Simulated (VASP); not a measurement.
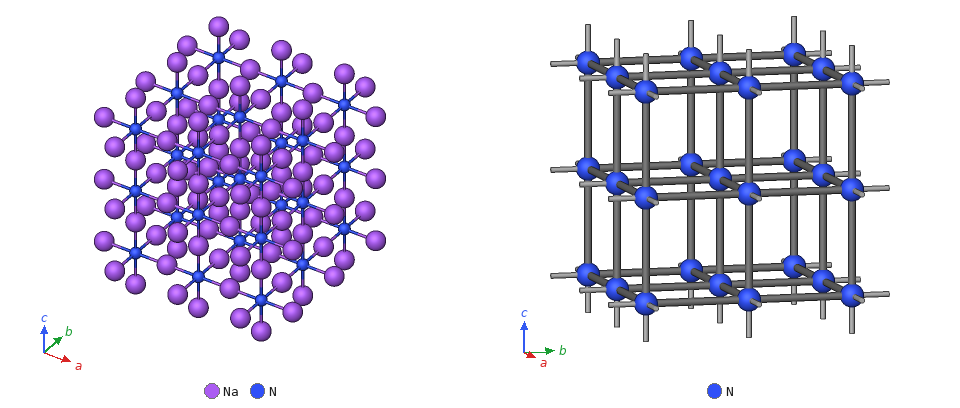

Left: the structure. Right: its underlying net. Nodes are coloured by element. Edges to nodes outside the piece are drawn as stubs.

System Na₃N (space group Pm-3m, No. 221); source of the atomic positions: an entry of the Crystallography Open Database, as set up for an electronic-structure calculation.

Bonds are taken as N–Na below 2.7 Å; no other contact counts. Atoms with one bond or none are removed and atoms with two bonds are replaced by edges, until no such atom is left.

The result is a uninodal 6-connected, three-periodic net: N is a 6-connected node. Na becomes part of the edges. It is the pcu net, known from NaCl, ReO3 and the B-X framework of perovskite. It is a single net, without interpenetration.

```json
{"node": "N", "links": "6", "point symbol": "4¹²·6³", "coordination sequence": "6 18 38 66"}
```

The PBE single point behind this (4 atoms in its input) took 43 s on one MPI rank of Intel Xeon Platinum 8488C (Sapphire Rapids). Launch command: `mpirun -np 1 vasp_std > vasp.out`. The host was shared, so the time is rough.
